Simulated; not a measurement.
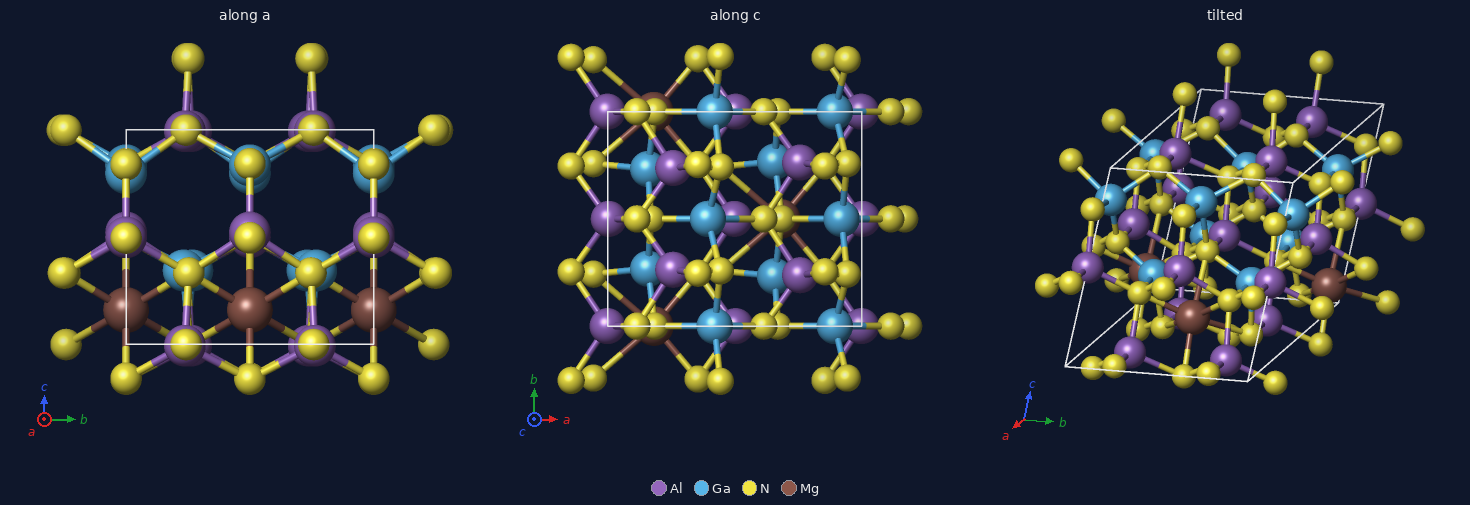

The figure gives a ball-and-stick picture of the atoms, viewed along the a axis, along the c axis and slightly off an axis. The outline marks the conventional unit cell. Some neighbours outside the box are added.

- It has the composition MgAl4Ga4N8.
- The lattice is base-centred monoclinic and the space group Cm (No. 8).
- It has 34 atoms to the cell (2 Mg, 8 Al, 8 Ga, 16 N).
- Al is coordinated by four N in a distorted tetrahedral arrangement. Ga bonds to four N in a distorted tetrahedral arrangement.
- The bonds build a three-dimensional framework.

Starting structure: a structure listed in the Materials Project, repeated into a supercell with a point defect put in. The cell was then strained or its atoms displaced on purpose. The atoms were relaxed in a fixed cell with the program, DFT PBE, scalar-relativistic, plane waves, PAW.

Timing: the PBE relaxation behind this (17 atoms in its input) took 8 s of wall time on 4 threads of Intel Xeon 6975P-C (Granite Rapids), with a peak memory of 0.63 GiB. The host was shared, and the program was a development build.
